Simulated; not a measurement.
Input

```
crystal:
  lattice:
    - [0.0, 2.28159, 2.259]
    - [2.28159, 0.0, 2.259]
    - [2.28159, 2.28159, 0.0]
  atoms:
    - { symbol: Hf, position: [0.0, 0.0, 0.0] }
    - { symbol: "N", position: [0.5, 0.5, 0.5] }
kpoints:
  mp_grid: { grid: [10, 10, 10] }
scf:
  occupations: { method: fermi_dirac, width: 0.03 }
hamiltonian:
  xc: pbe
  pseudopotentials: { kind: paw }
output:
  forces: true
  stress: true
  eigenvalues: true
  efg: { contact_densities: true }
  write_density: true
  write_potential: true
  elf: true
  volumetric_format: npy
```

Run with:

```sh
dft run input.yaml --threads 1 --pin off --max-ram 3072MiB --backend cpu --events-out ev --progress --plain --runs-dir out
```

Below, planes, directions and counts refer to the conventional cell (a = 3.23 Å, b = 3.23 Å, c = 4.52 Å, α = 90.00°, β = 90.00°, γ = 90.00°).

Space group I4/mmm; changed on purpose from its base cell (equal xx and yy strain of +1 %, PAW files); computed without spin polarisation.

The calculation used DFT, PBE, PAW with the program's default frozen-core files, scalar-relativistic.

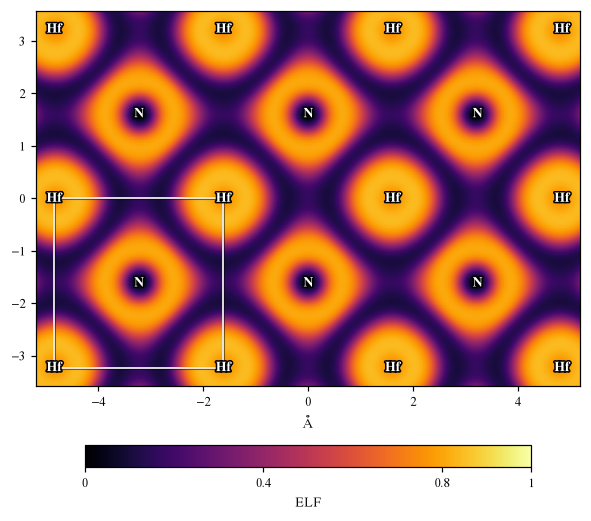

HfN. ELF on the (001) plane of the conventional cell.

### Read the bonding off the picture.

The section cuts through Hf and N sites.
Hf–N (2.28 Å): the ELF peaks at about 0.80 in the valence shell of N, 0.7 Å from its nucleus, and is about 0.15 at the midpoint; no shared electron pair shows on this line.
Hf–Hf (3.23 Å): the ELF is about 0.15 at the midpoint; no localised pair shows between them.
The features right at Hf lie inside the PAW spheres, where the map follows smoothed inner orbitals and isn't to be read closely.

Timing: the run behind this (2 atoms in its input) took 3.7 s on one thread of Intel Xeon 6975P-C (Granite Rapids), with a peak memory of 0.47 GiB. The host was shared, and the program was a development build.
